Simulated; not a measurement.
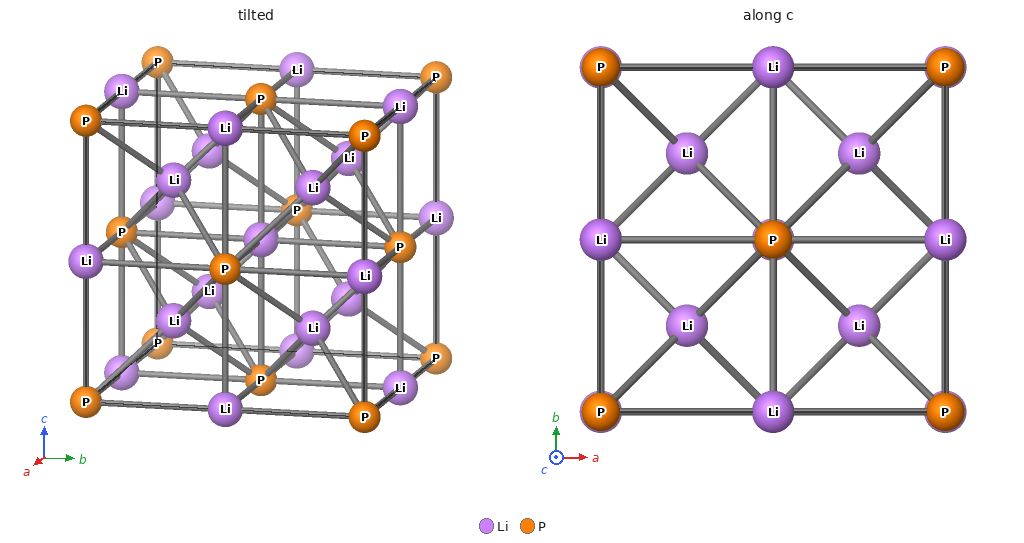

This ball-and-stick model is shown slightly off an axis and along the c axis. The frame is the conventional unit cell; atoms at its boundary are shown with their periodic copies.

Question: Which compound is drawn?

Answer: Li3P. The cell holds 12 Li, 4 P, counting shared atoms by their share.

Question: What kind of lattice is this?

Answer: Face-centred cubic.

Question: Space group?

Answer: Fm-3m (No. 225), with Li on 4b, Li on 8c and P on 4a.

Question: What extended units do the bonds make?

Answer: The bonds build a three-dimensional framework.

Provenance: a structure as deposited in the Crystallography Open Database, with elements exchanged, so it need not be a known form of the compound. Cell shown after relaxation with the program, DFT r2SCAN, scalar-relativistic, plane waves, PAW.

Timing: the r2SCAN cell relaxation behind this (4 atoms in its input) took 23 s of wall time on one thread of Arm Neoverse V1, with a peak memory of 0.54 GiB. The host was shared, and the program was a development build.
